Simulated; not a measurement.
```xyz
8
Lattice="3.3491 0.0000 0.0000 0.0000 9.8956 0.0000 0.0000 0.0000 3.9830" Properties=species:S:1:pos:R:3 pbc="T T T"
P     0.0000    8.8039    3.7271
P     1.6746    8.8039    2.2474
P     1.6746    6.0395    0.2559
P     0.0000    6.0395    1.7356
P     1.6746    3.8561    3.7271
P     0.0000    3.8561    2.2474
P     0.0000    1.0917    0.2559
P     1.6746    1.0917    1.7356
```

Space group Cmce; changed on purpose from its base cell (strain along c alone, the other axes held, atoms relaxed: +4.0 %).

All numbers below come from DFT PBEsol+D3(BJ), scalar-relativistic, plane waves, PAW.

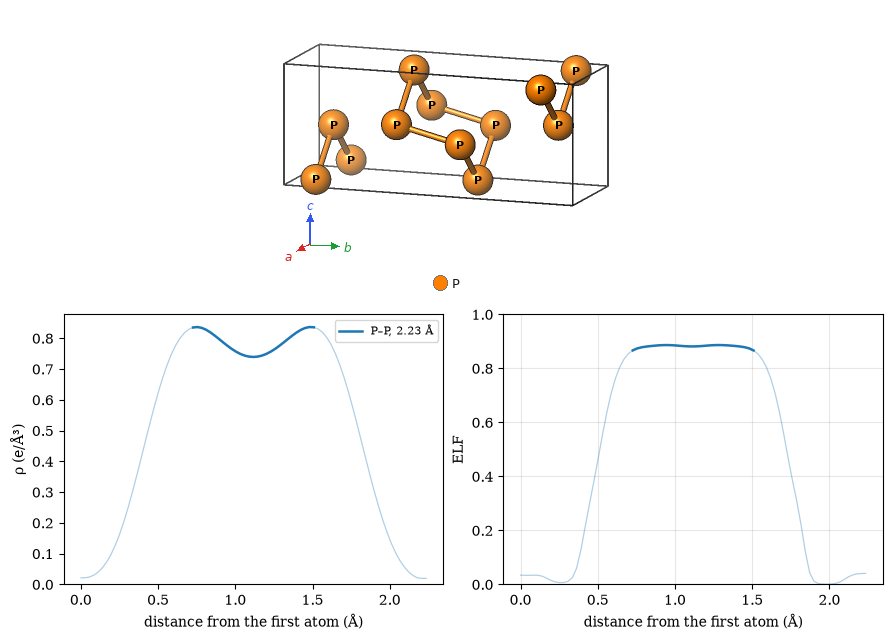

P. Valence pseudo-density and electron localisation function along straight lines between neighbouring atoms. Thin, pale parts lie inside the atomic spheres. The structure is drawn too.

In a PAW calculation such maps are meaningful between the atoms, not at the nuclei.

### What can be read from the curves?

P–P (2.23 Å): the density is about 0.74 e/Å³ at the midpoint; the ELF peaks at about 0.90 between the atoms.

Cost: the PBEsol+D3(BJ) relaxation behind this (8 atoms in its input) took 88 s of wall time on one thread of Arm Neoverse V2, with a peak memory of 0.56 GiB. The host was shared, so the time is rough. The program was a development build.
